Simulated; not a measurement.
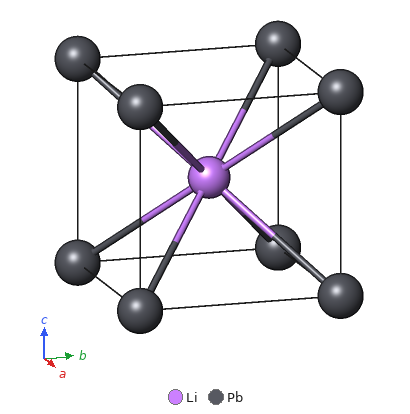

A ball-and-stick rendering, viewed slightly off an axis. The conventional unit cell is drawn as a box. Cell: a = 3.58 Å, b = 3.58 Å, c = 3.58 Å, α = 90.00°, β = 90.00°, γ = 90.00°.

The structure was taken from a structure as deposited in the Crystallography Open Database. Earlier steps of the study may have refined or changed the cell and positions. It was the input of a calculation with the program.

What can be read from this drawing?

Answer. Chemical formula LiPb. It takes space group Pm-3m (No. 221) on a primitive cubic lattice. Its structure type: caesium chloride (CsCl, B2) type. Counting shared atoms by their share gives 1 Li, 1 Pb, or 2 atoms. The neighbours of Li are eight Pb in a cubic arrangement at about 3.1 Å. The coordination shell of Pb holds eight Li in a cubic arrangement at about 3.1 Å. The bonds build a three-dimensional framework.

Setup: unnamed code, DFT LDA, scalar-relativistic, plane waves, PAW; wavefunction cutoff 420 eV, 12×12×12 k-points, Gaussian smearing of 0.1 eV, no spin polarisation.

Predict the gap.

Answer. A metal: bands cross the Fermi level.

What are the atomic charges by Bader's partition?

Answer. Li +0.83 e; Pb -0.83 e.

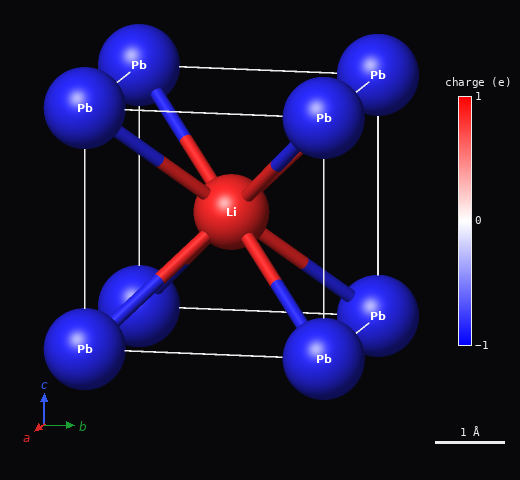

The atoms coloured by those charges. The run's cell of 2 atoms is drawn.

Do the forces and the stress vanish for this geometry?

Answer. No. All forces vanish to within 0.01 eV/Å. The pressure is -3.1 GPa, so the cell would contract.

The LDA single point behind this (2 atoms in its input) needed 23 s on one thread (processor not recorded). Command: `dft run input.yaml --threads 1 --pin off --max-ram 2560MiB --backend cpu --events-out ev --progress --plain --runs-dir out`. The program was a development build.
